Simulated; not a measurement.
**Be2B: lattice vibrations and screening**

This session takes Be2B and sets out to relax the cell, tighten the relaxation for response calculations and get the zone-centre modes.

Program: an electronic-structure code. Level of theory: DFT PBEsol, scalar-relativistic, plane waves, PAW. These are calculated values, not measurements.

### Step 1. Starting point

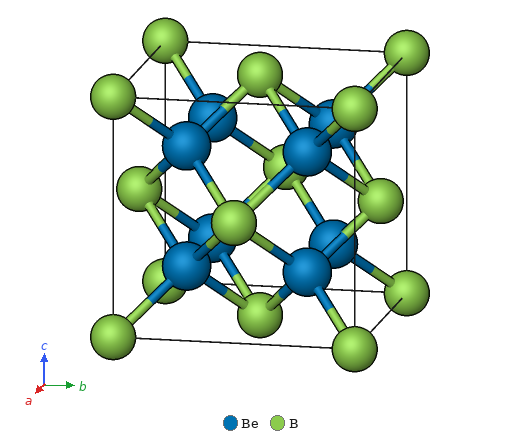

Start, viewed slightly off an axis; beryllium blue, boron green. Atoms on the faces are drawn again on the opposite ones. The cell drawn here is the conventional one.

Coordinates:

```
CELL_PARAMETERS angstrom
0.00000 2.33500 2.33500
2.33500 0.00000 2.33500
2.33500 2.33500 0.00000
ATOMIC_POSITIONS crystal
Be 0.25000 0.25000 0.25000
Be 0.75000 0.75000 0.75000
B 0.00000 0.00000 0.00000
```

Source of the structure: the Crystallography Open Database.

### Step 2. Quick check of gap, pressure and forces

The input, input.yaml:

```yaml
crystal:
  lattice:
    - [0.0, 2.335, 2.335]
    - [2.335, 0.0, 2.335]
    - [2.335, 2.335, 0.0]
  atoms:
    - { symbol: Be, position: [0.25, 0.25, 0.25] }
    - { symbol: Be, position: [0.75, 0.75, 0.75] }
    - { symbol: B, position: [0.0, 0.0, 0.0] }
basis:
  ecutwfc: 420
kpoints:
  mp_grid: { grid: [6, 6, 6] }
hamiltonian:
  xc: pbesol
scf:
  occupations: { method: gaussian, width: 0.1 }
output:
  forces: true
  stress: true
  eigenvalues: true
```

Started as:

```bash
$ dft run input.yaml --threads 1 --pin off --max-ram 2560MiB --backend cpu --events-out ev --progress --plain --runs-dir out
```

The log of the run, cut to the lines that bear on the results:

```text
[...]
SCF converged after 6 iterations
Free energy (F): -333.163032 eV
[...]
E sigma→0 (E₀):  -333.157966 eV
Entropy (-TS):   -0.010131 eV (-3.377 meV/atom)
Fermi energy:    6.467721 eV
[...]
--- Forces (eV/Å), atoms counted from 1 ---
  atom   1  Be     0.00000000    -0.00000000    -0.00000000
  atom   2  Be     0.00000000    -0.00000000    -0.00000000
  atom   3  B     -0.00000000     0.00000000     0.00000000
[...]
--- Stress (GPa, compression-positive) ---
       -9.871141       0.000000       0.000000
        0.000000      -9.871141      -0.000000
        0.000000      -0.000000      -9.871141
  P = ⅓ Tr σ = -9.8711 GPa (-98.711 kbar)
--- Band table (eV; the first three rows and the last of 16) ---
  k-point 0: bands = ["-4.7271", "8.9374", "8.9374", "8.9374", "10.5890", "10.5890", "10.5890", "16.3056"]
[...]
```

Wall time 0.34 s (1 thread of Intel Xeon 6975P-C (Granite Rapids), shared host); peak memory 0.31 GiB.

From the probe: pressure -9.9 GPa, largest force 0.00 eV/Å, gap on this mesh none (metal). Stress or forces are large, so a loose relaxation on a coarse mesh comes first.

### Step 3. Coarse relaxation

input.yaml: that of step 2 with these lines changed.

```diff
@@ -12,3 +12,3 @@
 kpoints:
-  mp_grid: { grid: [6, 6, 6] }
+  mp_grid: { grid: [8, 8, 8] }
 hamiltonian:
@@ -21 +21,6 @@
   eigenvalues: true
+relax:
+  adjacent_minimum: "off"
+  f_tol: 0.05
+  max_steps: 80
+  cell: { stress_tol: 0.5 }
```

Started as:

```bash
$ dft run input.yaml --threads 1 --pin off --max-ram 2560MiB --backend cpu --events-out ev --progress --plain --runs-dir out
```

The log of the run:

```text
Warning: RAYON_NUM_THREADS=1 ignored (pool sized by the plan → 1); use --threads N
Engine: dft, x86_64-unknown-linux-gnu
Pseudopotentials: kind: paw
Pseudopotential: Be, paw, valence charge 2, recommended cutoff 420 eV (normal), Be.paw
Pseudopotential: B, paw, valence charge 3, recommended cutoff 420 eV (normal), B.paw
Functional definition: PBEsol
  exchange = pbesol_x
  correlation = pbesol_c
Crystal: 3 atoms, lattice volume = 25.462 Å³
Basis set: ecut = 420 eV, 531 PW (Γ), exchange–correlation on 48×48×48 points (8 copies of the dense FFT grid, shifted against one another)
Bands: 8, of which v1, the nominal top of the filled ones, is band 4 counted from 1 (3 counted from 0)
Symmetry: 48 space group operations
Space group: Fm-3m (ITA 225), of the structure as read, at distance tolerance 2.9e-5 Å
k-points: 29 of 512
Non-local potential: Be, projectors of the file, l = 0: 2, l = 1: 2, l = 2: 1
Non-local potential: B, projectors of the file, l = 0: 2, l = 1: 2, l = 2: 1
PAW form: soft (Blöchl's): semilocal exchange-correlation on the pseudo side does not see the compensation charge
PAW frozen core: Be, regenerated for the run's functional, and the local potential with it (the file was generated under x = pbe(κ = 0.804, μ = 0.2195149727645171), c = pbe(β = 0.06672455060314922))
PAW frozen core: B, regenerated for the run's functional, and the local potential with it (the file was generated under x = pbe(κ = 0.804, μ = 0.2195149727645171), c = pbe(β = 0.06672455060314922))
PAW one-centre angular grid: Be, 110 points (default); XC on 64 Gauss nodes
PAW one-centre angular grid: B, 110 points (default); XC on 64 Gauss nodes
Initial density: superposition of atomic densities (neutral atoms: chi_scale 0, normalization atom), corrected by the library's trained network
Initial wavefunctions: pseudopotential atomic-orbital guess
Functional: x = pbesol(κ = 0.804, μ = 0.12345679012345678), c = pbesol(β = 0.046)
SCF iter   1: F=—  HF=-333.165367 eV  |F-HF|=—  |Δ(HF+E_count)|=         —  Δρ=3.41e-3  dr2=4.34e-3  ethr=1.77e-3  ⟨swp⟩=5.1  Hψ=1735  notcnv=0
preconditioner: auto → none  [insulator: Δε(μ)=0.176 eV  Ē_g=11.421 eV  σ=0.100 eV  W_gap=0.71  n_scr=0 (ndim 8)  ℏωp=19.5 eV  f_vac=0.000  D(μ)=0.41/eV (n_scr^D=0)  ε∞_Penn≈3.9]
SCF iter   2: F=—  HF=-333.163785 eV  |F-HF|=—  |Δ(HF+E_count)|=   1.58e-3  Δρ=5.41e-4  dr2=7.71e-5  ethr=6.20e-5  ⟨swp⟩=1.1  Hψ=466  notcnv=0
SCF iter   3: F=—  HF=-333.163765 eV  |F-HF|=—  |Δ(HF+E_count)|=   1.99e-5  Δρ=2.16e-4  dr2=1.07e-5  ethr=1.10e-6  ⟨swp⟩=1.4  Hψ=242  notcnv=0
iter 4 did not close the SCF: its close was put off for the readings that it lacked (scf_convergence_deferred on its scf_iter line)
SCF iter   4: F=-333.163757 eV  HF=-333.163757 eV  |F-HF|=1.95e-9  |Δ(HF+E_count)|=   8.14e-6  Δρ=1.36e-5  dr2=1.62e-8  ethr=1.53e-7  ⟨swp⟩=2.0  Hψ=314  notcnv=0
iter 5 did not close the SCF: its close was put off for the readings that it lacked (scf_convergence_deferred on its scf_iter line)
SCF iter   5: F=-333.163757 eV  HF=-333.163757 eV  |F-HF|=1.74e-10  |Δ(HF+E_count)|=   1.33e-9  Δρ=1.19e-6  dr2=3.40e-10  ethr=2.31e-10  ⟨swp⟩=1.8  Hψ=270  notcnv=0
SCF iter   6: F=-333.163757 eV  HF=-333.163757 eV  |F-HF|=1.36e-12  |Δ(HF+E_count)|=  7.45e-11  Δρ=1.59e-7  dr2=2.64e-12  ethr=4.86e-12  ⟨swp⟩=1.9  Hψ=768  notcnv=0
SCF 1 converged in 6 iterations: F = -333.163757 eV  dr2 = 2.64e-12
relax step   1: F+E_penalty+E_count = -333.16375652 eV  Δ(F+E_penalty+E_count) = +0.000e0 eV  max|allowed force component| = 1.388e-17 eV/Å  Δτ_max = 0.0000 Å  P = -9.899 GPa  Ω = 25.462 Å³  (6 SCF iters, dr2 threshold 1.00e-7 eV, accepted)
Crystal: 3 atoms, lattice volume = 24.377 Å³
Initial density: handed on by an earlier stage of this run
Initial wavefunctions: those handed on with the density
iter 1 solved again at ethr=5.56e-5 eV; its pass at ethr=3.10e-3 eV (dr2=3.89e-3 eV) is discarded
SCF iter   1: F=—  HF=-333.215024 eV  |F-HF|=—  |Δ(HF+E_count)|=         —  Δρ=3.34e-3  dr2=3.90e-3  ethr=5.56e-5  ⟨swp⟩=1.0  Hψ=1869  notcnv=0
preconditioner: auto → none  [insulator: Δε(μ)=0.166 eV  Ē_g=11.778 eV  σ=0.100 eV  W_gap=0.68  n_scr=0 (ndim 8)  ℏωp=19.9 eV  f_vac=0.000  D(μ)=0.40/eV (n_scr^D=0)  ε∞_Penn≈3.9]
SCF iter   2: F=—  HF=-333.213771 eV  |F-HF|=—  |Δ(HF+E_count)|=   1.25e-3  Δρ=9.86e-4  dr2=2.57e-4  ethr=5.56e-5  ⟨swp⟩=2.0  Hψ=317  notcnv=0
SCF iter   3: F=—  HF=-333.213728 eV  |F-HF|=—  |Δ(HF+E_count)|=   4.32e-5  Δρ=3.15e-4  dr2=2.52e-5  ethr=3.67e-6  ⟨swp⟩=1.0  Hψ=232  notcnv=0
SCF iter   4: F=-333.213723 eV  HF=-333.213723 eV  |F-HF|=2.24e-8  |Δ(HF+E_count)|=   4.35e-6  Δρ=1.72e-5  dr2=3.17e-8  ethr=4.29e-9  ⟨swp⟩=4.0  Hψ=1061  notcnv=0
the search or the solves at the SCF's close seem to have found levels that the self-consistency loop had missed (the run counts 1). By its estimate they hold under 1e-12 electrons; where the run keeps them, the occupations were computed again with them
SCF 2 converged in 4 iterations: F = -333.213723 eV  dr2 = 3.17e-8
relax step   2: F+E_penalty+E_count = -333.21372339 eV  Δ(F+E_penalty+E_count) = -4.997e-2 eV  max|allowed force component| = 6.785e-17 eV/Å  Δτ_max = 0.0000 Å  P = -4.512 GPa  Ω = 24.377 Å³  energy of the carried Pulay correction = +5.967e-4 eV  (4 SCF iters, dr2 threshold 3.00e-7 eV, accepted)
Crystal: 3 atoms, lattice volume = 23.538 Å³
Basis set: ecut = 420 eV, 459 PW (Γ), exchange–correlation on 48×48×48 points (8 copies of the dense FFT grid, shifted against one another)
iter 1 solved again at ethr=3.80e-5 eV; its pass at ethr=3.10e-3 eV (dr2=2.66e-3 eV) is discarded
SCF iter   1: F=—  HF=-333.226060 eV  |F-HF|=—  |Δ(HF+E_count)|=         —  Δρ=2.83e-3  dr2=2.66e-3  ethr=3.80e-5  ⟨swp⟩=1.0  Hψ=1847  notcnv=0
preconditioner: auto → none  [insulator: Δε(μ)=0.161 eV  Ē_g=12.058 eV  σ=0.100 eV  W_gap=0.66  n_scr=0 (ndim 8)  ℏωp=20.2 eV  f_vac=0.000  D(μ)=0.40/eV (n_scr^D=0)  ε∞_Penn≈3.8]
SCF iter   2: F=—  HF=-333.225204 eV  |F-HF|=—  |Δ(HF+E_count)|=   8.56e-4  Δρ=8.32e-4  dr2=1.72e-4  ethr=3.80e-5  ⟨swp⟩=2.0  Hψ=319  notcnv=0
SCF iter   3: F=—  HF=-333.225174 eV  |F-HF|=—  |Δ(HF+E_count)|=   3.05e-5  Δρ=2.63e-4  dr2=1.62e-5  ethr=2.46e-6  ⟨swp⟩=1.0  Hψ=232  notcnv=0
SCF iter   4: F=-333.225171 eV  HF=-333.225171 eV  |F-HF|=1.47e-8  |Δ(HF+E_count)|=   2.50e-6  Δρ=1.43e-5  dr2=2.09e-8  ethr=4.29e-9  ⟨swp⟩=3.4  Hψ=869  notcnv=0
SCF 3 converged in 4 iterations: F = -333.225171 eV  dr2 = 2.09e-8
relax step   3: F+E_penalty+E_count = -333.22517149 eV  Δ(F+E_penalty+E_count) = -1.145e-2 eV  max|allowed force component| = 3.277e-17 eV/Å  Δτ_max = 0.0000 Å  P = +0.453 GPa  Ω = 23.538 Å³  energy of the carried Pulay correction = +1.077e-3 eV  (4 SCF iters, dr2 threshold 3.00e-7 eV, accepted)
Initial wavefunctions: pseudopotential atomic-orbital guess (no wavefunctions were taken with the density)
iter 1 solved again at ethr=5.46e-9 eV; its pass at ethr=3.10e-3 eV (dr2=3.82e-7 eV) is discarded
SCF iter   1: F=—  HF=-333.224329 eV  |F-HF|=—  |Δ(HF+E_count)|=         —  Δρ=1.05e-4  dr2=2.79e-7  ethr=5.46e-9  ⟨swp⟩=3.1  Hψ=2450  notcnv=0
preconditioner: auto → none  [insulator: Δε(μ)=0.163 eV  Ē_g=12.052 eV  σ=0.100 eV  W_gap=0.67  n_scr=0 (ndim 8)  ℏωp=20.2 eV  f_vac=0.000  D(μ)=0.40/eV (n_scr^D=0)  ε∞_Penn≈3.8]
SCF iter   2: F=—  HF=-333.224333 eV  |F-HF|=—  |Δ(HF+E_count)|=   3.65e-6  Δρ=5.31e-5  dr2=6.99e-8  ethr=3.99e-9  ⟨swp⟩=1.0  Hψ=232  notcnv=0
SCF iter   3: F=-333.224333 eV  HF=-333.224333 eV  |F-HF|=9.62e-10  |Δ(HF+E_count)|=   2.43e-7  Δρ=2.82e-6  dr2=1.74e-9  ethr=4.29e-11  ⟨swp⟩=3.0  Hψ=828  notcnv=0
SCF 4 converged in 3 iterations: F = -333.224333 eV  dr2 = 1.74e-9
relax step   4: F+E_penalty+E_count = -333.22433327 eV  Δ(F+E_penalty+E_count) = +8.382e-4 eV  max|allowed force component| = 7.363e-17 eV/Å  Δτ_max = 0.0000 Å  P = +0.405 GPa  Ω = 23.538 Å³  stress off target by 4.05e-1 GPa  SCF on the basis re-selected at this cell (its energy is not comparable with the rows above)  (3 SCF iters)
basis re-selected at this cell: Δ(F+E_penalty+E_count) = +8.382e-4 eV, ΔP = -0.048 GPa vs the last step (what re-selecting the basis moved, of the pressure what is left beyond the Pulay correction that the steps carried, after the strain that the cell walked since its last selection, with what the two solves' SCF thresholds leave and, on support functions, any second-order correction that the steps lacked; it is no measure of the basis error at this ecutwfc). This SCF's stress stands 4.05e-1 GPa from its target on what of the cell is left free (relax.cell.stress_tol is 5.00e-1 GPa) and its largest allowed force component is 7.36e-17 eV/Å (relax.f_tol is 5.00e-2 eV/Å): within both
SCF converged after 3 iterations
Free energy (F): -333.224333 eV
Harris-Foulkes:  -333.224333 eV  (|F-HF|=9.62e-10)
Internal energy: -333.222326 eV  (E = F + TS)
E sigma→0 (E₀):  -333.223330 eV
Entropy (-TS):   -0.002007 eV (-0.669 meV/atom)
Fermi energy:    6.910270 eV
--- Per-component energies (eV) ---
  E_band       = 17.840385
  E_kinetic    = 90.161407
  E_local      = -23.141969  (includes V_loc(G=0)·N_el)
  E_nonlocal   = 21.164737
  E_hartree    = 7.436734
  E_xc         = -71.223683
  E_vxc        = -79.686805  (∫ρ·V_xc dr)
  E_paw        = -190.041939  (= ΣΔE_a)
  E_vpaw       = -5.530649  (= ΣTr[D̂ρ^β])
  E_aug_tail   = -0.000003  (compensation charges beyond the density's cutoff)
  E_ewald      = -167.611383
  E_core_change = 0.033774  (= ΣΔE_core)
  E_smearing   = -0.002007  (= −TS)
  E_closure    = 0.000000  (closes the sum)
  Σ components = -333.224333   (vs F -333.224333, Δ=0.00e0)
--- Forces (eV/Å), atoms counted from 1 ---
  atom   1  Be    -0.00000000     0.00000000     0.00000000
  atom   2  Be     0.00000000     0.00000000    -0.00000000
  atom   3  B      0.00000000    -0.00000000     0.00000000
  max |Σ_I F_I| component: 4.63e-17 eV/Å
--- Stress (GPa, compression-positive) ---
        0.404947       0.000000      -0.000000
        0.000000       0.404947       0.000000
       -0.000000       0.000000       0.404947
  P = ⅓ Tr σ = 0.4049 GPa (4.049 kbar)
--- Band table (eV; the first three rows and the last of 29) ---
  k-point 0: bands = ["-4.4511", "9.7949", "9.7949", "9.7949", "11.4841", "11.4841", "11.4841", "17.9478"]
  k-point 1: bands = ["-4.2030", "7.5058", "9.0645", "9.0645", "12.3689", "12.3689", "13.2687", "17.7732"]
  k-point 2: bands = ["-3.4626", "4.5871", "8.2146", "8.2146", "13.0078", "13.0078", "14.8287", "17.7413"]
  k-point 28: bands = ["0.3983", "2.7691", "3.0512", "3.0512", "14.5518", "16.2374", "16.2374", "17.0608"]
--- Relaxed structure (3 steps of the walk, 3 accepted, 1 SCFs on fresh bases) ---
  F+E_penalty+E_count = -333.22433327 eV   max|allowed force component| = 7.363e-17 eV/Å   (the final SCF, on the basis selected at the relaxed cell)
  cell:  # Å, volume = 23.5380 Å³
    - [-8.279979553455334e-35, 2.2746411426460464, 2.2746411426460464]
    - [2.2746411426460464, 8.916901057567282e-35, 2.2746411426460464]
    - [2.2746411426460464, 2.2746411426460464, -3.1846075205597454e-35]
  atoms:
    - { symbol: Be, position: [0.25, 0.25, 0.25] }
    - { symbol: Be, position: [0.7500000000000001, 0.7500000000000001, 0.7500000000000001] }
    - { symbol: B, position: [4.991099230580619e-34, -7.862180555301362e-34, -1.9553424184070685e-34] }
```

Run time: 1.4 s. Hardware: 1 thread of Intel Xeon 6975P-C (Granite Rapids), shared host; peak memory 0.34 GiB.

Step by step:

```
step  energy from step 1 (eV/cell)  largest force component (eV/Å)  pressure (GPa)  volume (Å³)
   1                        0.0000                          0.0000           -9.90        25.46
   2                       -0.0500                          0.0000           -4.51        24.38
   3                       -0.0614                          0.0000            0.45        23.54
   4                       -0.0606                          0.0000            0.40        23.54
```

Step 1 is the start. Step 4 repeats the geometry before it on a plane-wave basis chosen anew for that cell, so its energy need not be comparable with the rows above.

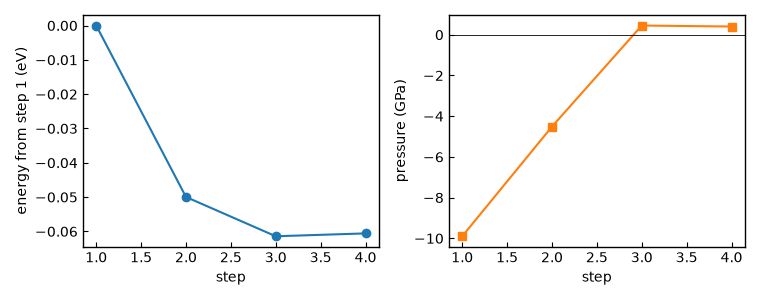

Energy and pressure along the relaxation.

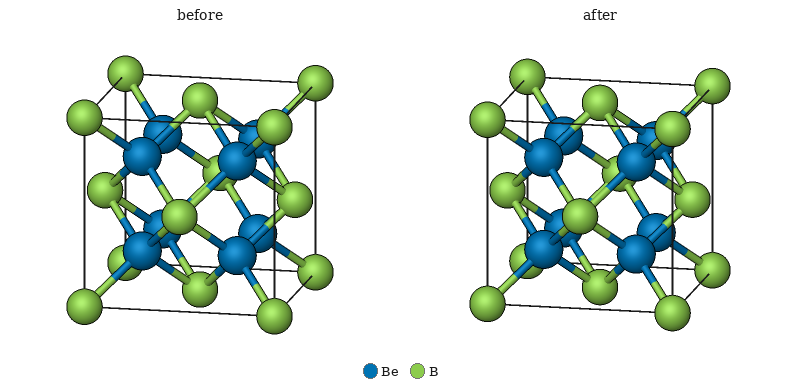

The structure before (left) and after (right) the relaxation, drawn at the same scale.

Lengths and angles in the start's conventional setting:

|  | before | after | change |
| --- | --- | --- | --- |
| a (Å) | 4.670 | 4.549 | -2.6 % |
| b (Å) | 4.670 | 4.549 | -2.6 % |
| c (Å) | 4.670 | 4.549 | -2.6 % |
| volume (Å³/atom) | 8.49 | 7.85 | -7.6 % |
| shortest distance (Å) | 2.022 | 1.970 | -2.6 % |
| space group (0.01 Å) | Fm-3m | Fm-3m | same |

The run keeps the 48 symmetry operations of the start, so it could not have lowered the symmetry.

(Part 1 of 3 ends here.)
